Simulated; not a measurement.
CaPd₅: several calculations on one system

### Relaxation

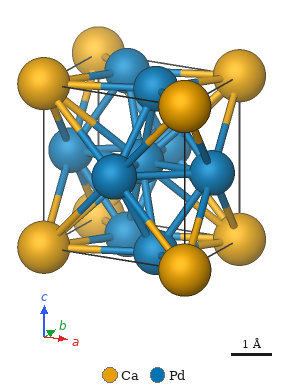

Solid CaPd5 (set up in P6/mmm) (coarse preliminary run), before the relaxation. Style: ball-and-stick. Shown: the cell of the calculation, slightly off an axis.

Level of theory: DFT PBEsol, scalar-relativistic, plane waves, PAW.

Input file:
```yaml
crystal:
  lattice:
    - [5.1469988078, 0.0, 0.0]
    - [-2.5734994039, 4.4574317208, 0.0]
    - [0.0, 0.0, 4.224]
  atoms:
    - { symbol: Ca, position: [0.0, 0.0, 0.0] }
    - { symbol: Pd, position: [0.5, 0.0, 0.5] }
    - { symbol: Pd, position: [0.5, 0.5, 0.5] }
    - { symbol: Pd, position: [0.0, 0.5, 0.5] }
    - { symbol: Pd, position: [0.3333333333, 0.6666666667, 0.0] }
    - { symbol: Pd, position: [0.6666666667, 0.3333333333, 0.0] }
basis:
  ecutwfc: 420
kpoints:
  mp_grid: { grid: [6, 6, 6] }
hamiltonian:
  xc: pbesol
scf:
  occupations: { method: gaussian, width: 0.1 }
output:
  forces: true
  stress: true
  eigenvalues: true
relax:
  adjacent_minimum: "off"
  f_tol: 0.05
  max_steps: 80
  cell: { stress_tol: 0.5 }
```

Launched with:
```bash
dft run input.yaml --threads 1 --pin off --max-ram 2560MiB --backend cpu --events-out ev --progress --plain --runs-dir out
```

**Predict the outcome.**

The energy falls by 0.346 eV per cell of the calculation in 3 accepted moves (4 points after the start). All forces vanish by symmetry, so only the cell relaxes. The pressure goes from 13.94 to −0.03 GPa. At 1 point the geometry stayed and the basis and grid were re-selected for the new cell (energy shift of 1.8 meV per cell of the calculation at most each time). No atom moves by more than 0.005 Å relative to the cell. Cell: a = b 5.147 → 5.245 Å (+1.9 %), c 4.224 → 4.403 Å (+4.2 %). Volume +8.3 %. Near-neighbour distances that change, for instance: Ca1–Pd2 3.329 → 3.424 Å, Pd2–Pd5 2.582 → 2.672 Å, Ca1–Pd5 2.972 → 3.028 Å, Pd2–Pd3 2.573 → 2.623 Å. The space group stays P6/mmm (No. 191).

After the run, drawn alike:

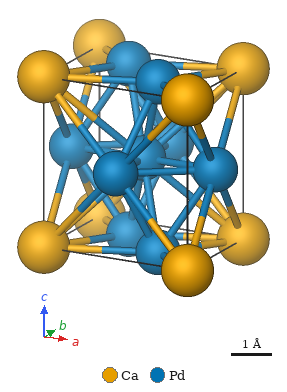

### Relaxation

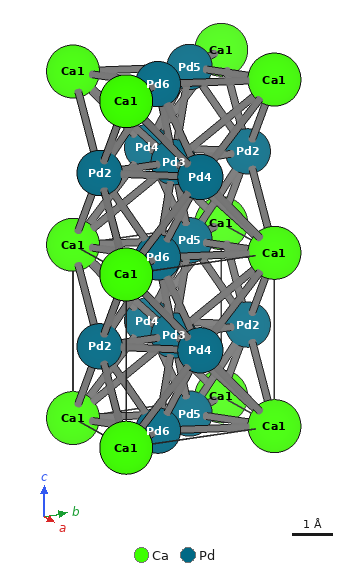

This is the input geometry for a relaxation of a crystal of CaPd$_{5}$ (set up in P6/mmm). The picture is a ball-and-stick view of the cell of the calculation, repeated 1 × 1 × 2 with one cell outlined, seen slightly off an axis.

Computed with DFT PBEsol, scalar-relativistic, plane waves, PAW.

Input file:
```yaml
crystal:
  lattice:
    - [5.2454456867, 0.0, 0.0]
    - [-2.6227228434, 4.5426892189, 0.0]
    - [0.0, 0.0, 4.4025638475]
  atoms:
    - { symbol: Ca, position: [0.0, 0.0, 0.0] }
    - { symbol: Pd, position: [0.5, 0.0, 0.5] }
    - { symbol: Pd, position: [0.5, 0.5, 0.5] }
    - { symbol: Pd, position: [0.0, 0.5, 0.5] }
    - { symbol: Pd, position: [0.3333333333, 0.6666666667, 0.0] }
    - { symbol: Pd, position: [0.6666666667, 0.3333333333, 0.0] }
basis:
  ecutwfc: 420
kpoints:
  mp_grid: { grid: [12, 12, 8] }
hamiltonian:
  xc: pbesol
scf:
  occupations: { method: gaussian, width: 0.1 }
output:
  forces: true
  stress: true
  eigenvalues: true
relax:
  adjacent_minimum: "off"
  f_tol: 0.005
  max_steps: 80
  cell: { stress_tol: 0.05 }
```

Launched with:
```bash
dft run input.yaml --threads 1 --pin off --max-ram 2560MiB --backend cpu --events-out ev --progress --plain --runs-dir out
```

**Predict the outcome.**

The atoms keep their places relative to the cell (all moves are under 0.005 Å). The volume changes by +0.1 %, with a = b 5.245 → 5.260 Å (+0.3 %), c 4.403 → 4.381 Å (−0.5 %). Among the contacts that change: Ca1–Pd5 3.028 → 3.037 Å, Pd2–Pd3 2.623 → 2.630 Å, Pd2–Pd5 2.672 → 2.665 Å. The space group stays P6/mmm (No. 191). The energy falls by 1.8 meV per cell of the calculation in 2 accepted moves (3 points after the start). All forces vanish by symmetry, so only the cell relaxes. The pressure goes from −0.01 to 0.00 GPa. The SCF was repeated once at an unchanged geometry on a basis and grid sized afresh for the cell, which shifted the energy by less than 0.05 meV per cell of the calculation at most. The run took 2.1 min on 1 thread of Arm Neoverse V1, with other jobs on the host, peak memory 0.65 GiB.

### Series

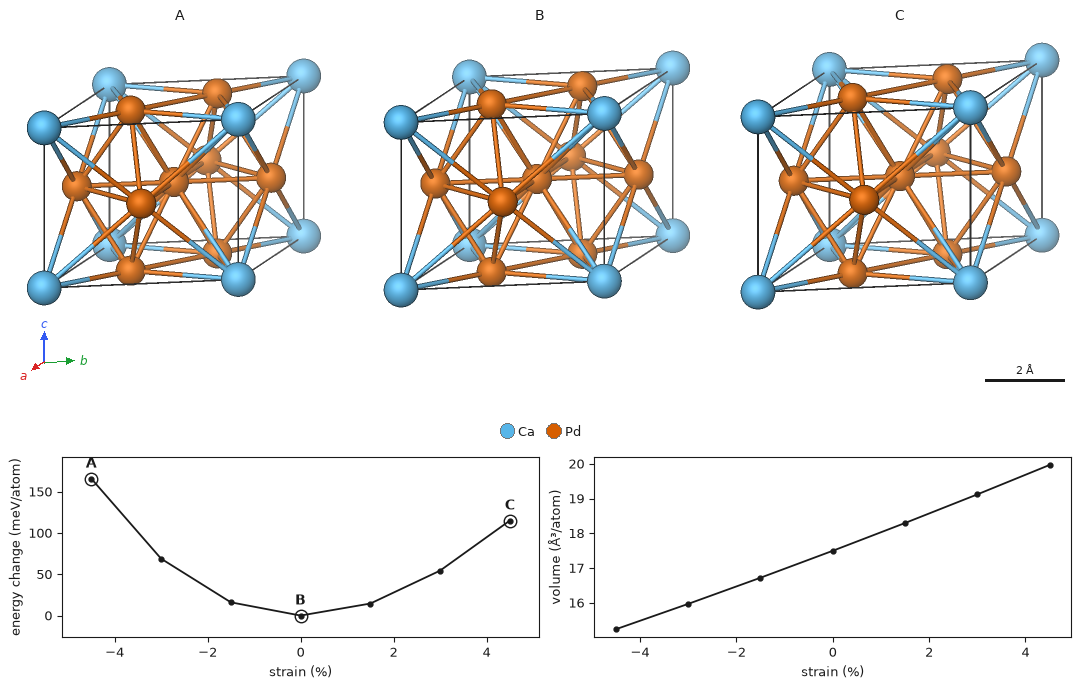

Members of a series of calculations on a crystal of CaPd5 (set up in P6/mmm), marked on the first curve. Style: ball-and-stick. Shown: the cell of the calculation, slightly off an axis.

Computed with DFT PBEsol, scalar-relativistic, plane waves, PAW. Settings: plane-wave cutoff 420 eV; k-point mesh 12 × 12 × 8; occupations gaussian; smearing width 0.1 eV; no spin polarisation.

Q: Which kind of strain is it, and how does the structure respond?

A: Equal strain along all axes, cell held, atoms relaxed. A (strain −4.5 %): energy change 166 meV/atom, volume 15.24 Å³ per atom. B (strain 0.0 %): energy change 0.0 meV/atom, volume 17.50 Å³ per atom. C (strain 4.5 %): energy change 115 meV/atom, volume 19.97 Å³ per atom. The rest compares A with C. The drawn cell changes as follows: a = b 5.023 → 5.497 Å (+9.4 %), c 4.184 → 4.578 Å (+9.4 %); the volume changes by +31.0 %. Among the bonded contacts that change: Ca–Pd 3.269 → 3.577 Å, Pd–Pd 2.900 → 3.174 Å, Ca–Pd 2.900 → 3.174 Å.
